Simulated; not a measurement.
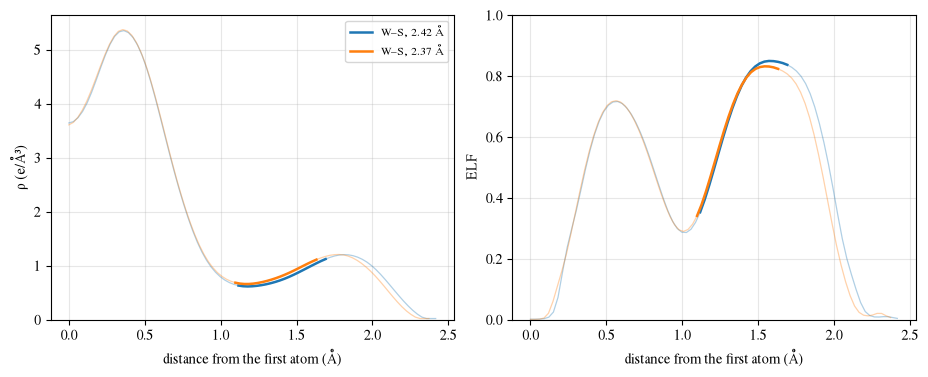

The picture shows: W7S13 (cell charge +2, with a compensating background) (cell with a defect). Valence pseudo-density and electron localisation function along straight lines between neighbouring atoms. Thin, pale parts lie inside the atomic spheres.

Level of theory: DFT PBEsol, scalar-relativistic, plane waves, PAW.

The density is the valence pseudo-density of a PAW calculation; it isn't the true density close to the nuclei.

```
W S
1.0
     4.72141    0.90864    6.37046
    -3.14761    3.63454    6.37046
    -1.57380   -4.54318    6.37046
W S
7 13
Direct
  0.99276 0.99276 0.99276
  0.28307 0.13435 0.56613
  0.13435 0.56613 0.28307
  0.43227 0.70891 0.84887
  0.56613 0.28307 0.13435
  0.84887 0.43227 0.70891
  0.70891 0.84887 0.43227
  0.74628 0.74628 0.74628
  0.02571 0.88866 0.31400
  0.88866 0.31400 0.02571
  0.17049 0.45625 0.60314
  0.31400 0.02571 0.88866
  0.60314 0.17049 0.45625
  0.45625 0.60314 0.17049
  0.85875 0.72096 0.16072
  0.72096 0.16072 0.85875
  0.00232 0.29834 0.44113
  0.16072 0.85875 0.72096
  0.44113 0.00232 0.29834
  0.29834 0.44113 0.00232
```

Compare the contacts.

W–S (2.42 Å): the density is about 0.62 e/Å³ at the midpoint; the ELF peaks at about 0.85 in the valence shell of S, 0.8 Å from its nucleus, and is about 0.50 at the midpoint.
W–S (2.37 Å): the density is about 0.66 e/Å³ at the midpoint; the ELF peaks at about 0.85 in the valence shell of S, 0.8 Å from its nucleus, and is about 0.45 at the midpoint.

Time and hardware: the PBEsol relaxation behind this (20 atoms in its input) took 2.4 min of wall time on 4 threads of Arm Neoverse V2, with a peak memory of 1.2 GiB. Command: `dft run input.yaml --threads 4 --pin off --max-ram 9216MiB --backend cpu --events-out ev --progress --plain --runs-dir out`. The host was shared, so the time is rough. The program was a development build.
